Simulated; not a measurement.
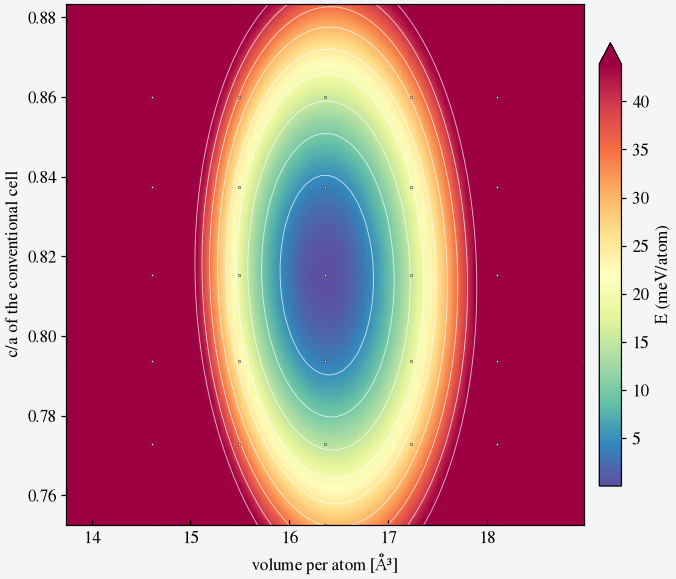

Ti3Ga (P6_3/mmc, No. 194; 8 atoms in the cell). The energy is mapped over volume and the cell's shape. The first coordinate is: volume per atom; the second: c/a of the conventional cell. Nothing is relaxed (fractional coordinates fixed). Grid: 7 × 7 points. Points are written as (first, second). Energies are in meV/atom, from the lowest grid point. Theory: DFT PBE, scalar-relativistic, plane waves, PAW. Settings: cutoff 520 eV, k-mesh 9×9×10 in the order of the run's cell vectors, gaussian smearing 0.15 eV, no spin polarisation.

The picture shows a smooth colour map with a few white contour lines, dots at the grid points, one colour for all values above the top of the scale. Between grid points the surface is interpolated.

**Where is the minimum, and how stiff is the well along each coordinate?**

The interpolated minimum is at volume per atom ≈ 16.36 Å³, c/a of the conventional cell ≈ 0.815. The curvatures there are about 0.36 eV/(Å³)² and 128 eV, with a cross term of about 0.3 eV/Å³ (per cell of 8 atoms). Round the minimum the two coordinates are nearly uncoupled.

Run time: the run behind this (8 atoms in its input) took 18 min of wall time on 4 threads of Arm Neoverse N1. The command was `dft run input.yaml --threads 4 --pin off --max-ram 8192MiB --backend cpu --events-out ev --progress --plain --runs-dir out`. The host was shared, and the program was a development build.
